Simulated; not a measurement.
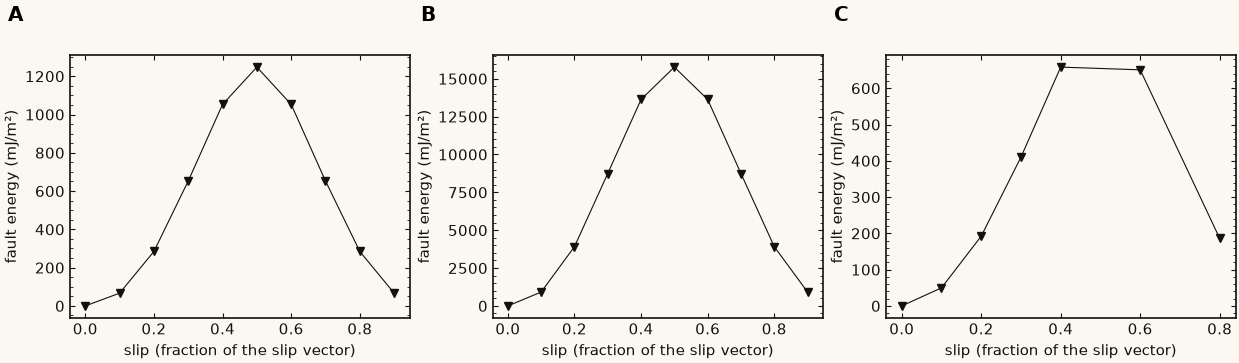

Each panel shows the fault energy against slip for one of these solids: Ge, P6_3/mmc (No. 194), 22.8 Å³/atom; SnO, Cmce (No. 64), 17.2 Å³/atom; Ta₄C₃, R3m (No. 160), 12.1 Å³/atom.

Computed with an electronic-structure code: rigid slide of a crystal across a plane by tilting cell vector c, one fault a cell, unrelaxed, by plane-wave density functional theory with PAW datasets, free energies less that of the undisturbed cell, pressure positive in compression; scalar-relativistic. Level: PBEsol, no spin polarisation.

**Which panel belongs to which solid?**

A is Ge (fault energy from 0.0 mJ/m² to 1247.6 mJ/m²); B is Ta₄C₃ (fault energy from 0.0 mJ/m² to 15768.9 mJ/m²); C is SnO (fault energy from 0.0 mJ/m² to 658.3 mJ/m²).

For Ta₄C₃, limits of the calculation: atoms far too close at some points of the scan.

Run times: 19 of the runs behind this (PBEsol single point; inputs of 7 to 8 atoms) needed 13 s to 1.8 min of wall time each (median 61 s), on 2 threads of various AMD EPYC and Intel Xeon processors. The hosts were shared, so the times are rough. The program was a development build.
